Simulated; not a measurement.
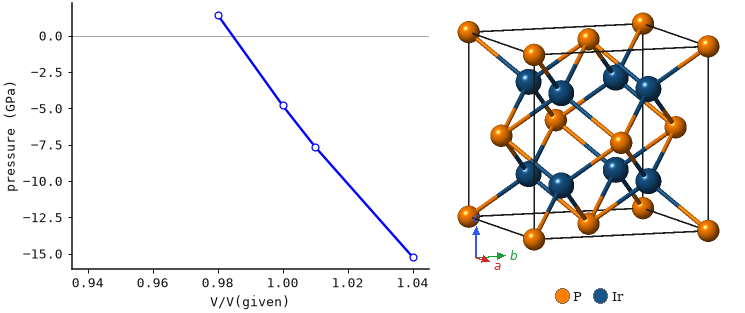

The plot gives the computed pressure against V/V(given) for PIr₂, space group Fm-3m (No. 225). The conventional cell is drawn beside the plot.

Cell as given: a = 3.914 Å, b = 3.914 Å, c = 3.914 Å, α = 60.00°, β = 60.00°, γ = 60.00°; 3 atoms.

Method: periodic Kohn-Sham DFT of a crystal at fixed atoms, scaled to the stated factor times the given cell; pressure positive in compression. Level: LDA.

- method: all-electron PAW
- relativity: scalar
- k mesh: 11×11×11
- occupations: Fermi–Dirac
- smearing width: 0.05 eV
- nucleus: Gaussian

V(given) is 14.13 Å³/atom.

The point at V/V(given) 0.94 is left out of the plot. What does the calculation give there?

| V/V(given) | pressure (GPa) |
| --- | --- |
| 0.94 | 16.4 |

Caveats: no spin-orbit coupling on heavy atoms.

Timing: 5 timed runs behind this (inputs of 3 atoms) took 12 to 22 s of wall time each (median 13 s), on one thread of AMD EPYC 7R32 (Zen 2). The hosts were shared with other jobs. The program was a development build.
